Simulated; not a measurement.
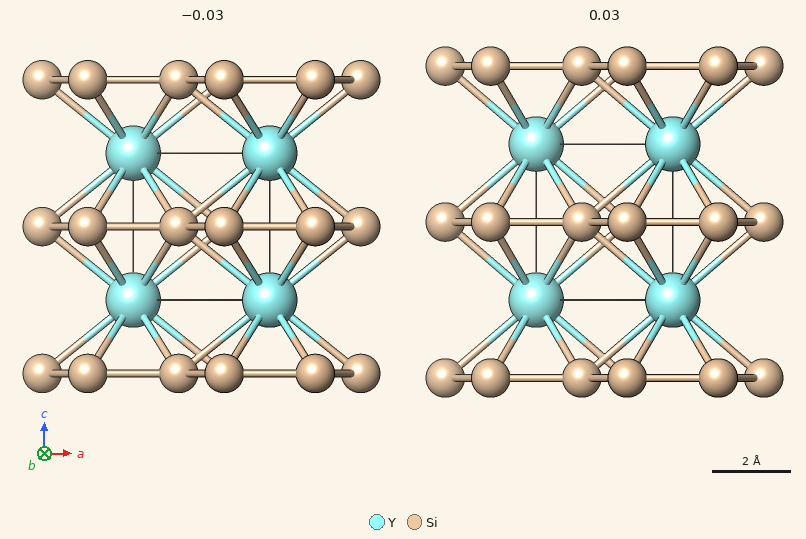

A crystal of YSi$_{2}$ (set up in P6/mmm), under strain along c alone (the other axes held, atoms fixed by symmetry), with energies (extrapolated to zero smearing) counted from the relaxed crystal, which is the row at zero. The picture shows the first and the last member. The picture is a ball-and-stick view of the cell of the calculation, seen along the b axis.

Computed with an electronic-structure code: DFT PBEsol, scalar-relativistic, plane waves, PAW. Set-up: plane-wave cutoff 420 eV; k-point mesh 12 × 12 × 14; occupations gaussian; smearing width 0.1 eV; no spin polarisation.

```json
{"strain": "−0.03", "energy (meV/atom)": "7.27", "a (Å)": "4.062", "c (Å)": "3.785"}
{"strain": "−0.02", "energy (meV/atom)": "3.35", "a (Å)": "4.062", "c (Å)": "3.824"}
{"strain": "−0.01", "energy (meV/atom)": "0.91", "a (Å)": "4.062", "c (Å)": "3.863"}
{"strain": "0.0", "energy (meV/atom)": "0.00", "a (Å)": "4.062", "c (Å)": "3.902"}
{"strain": "0.01", "energy (meV/atom)": "0.67", "a (Å)": "4.062", "c (Å)": "3.941"}
{"strain": "0.02", "energy (meV/atom)": "?", "a (Å)": "?", "c (Å)": "?"}
{"strain": "0.03", "energy (meV/atom)": "6.77", "a (Å)": "4.062", "c (Å)": "4.019"}
```

Question: Estimate the missing row from the others, and compare with the calculation.

Answer: A parabola through three neighbouring rows (0.0, 0.01, 0.03) gives, with Lagrange weights, (−0.3333)(0.00) + (1.0000)(0.67) + (0.3333)(6.77) = 2.93 meV/atom. The calculation gives 2.93 meV/atom (a = 4.062 Å, c = 3.980 Å). The estimate is right to the digits shown. From the first member to the last: Si–Y 3.014 → 3.089 Å.

The whole series:

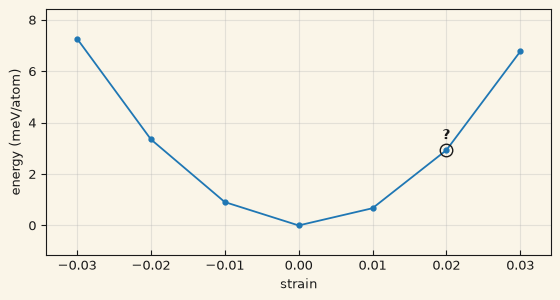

Each member starts from this one structure; whether another phase lies lower wasn't checked.

Cost: 7 of the runs behind this (PBEsol single point; inputs of 3 atoms) took 5.1 to 6.7 s of wall time each (median 5.1 s), on one thread of Arm Neoverse V2. Launch command: `dft run input.yaml --threads 1 --pin off --max-ram 2560MiB --backend cpu --events-out ev --progress --plain --runs-dir out`. The hosts were shared, so the times are rough. The program was a development build.
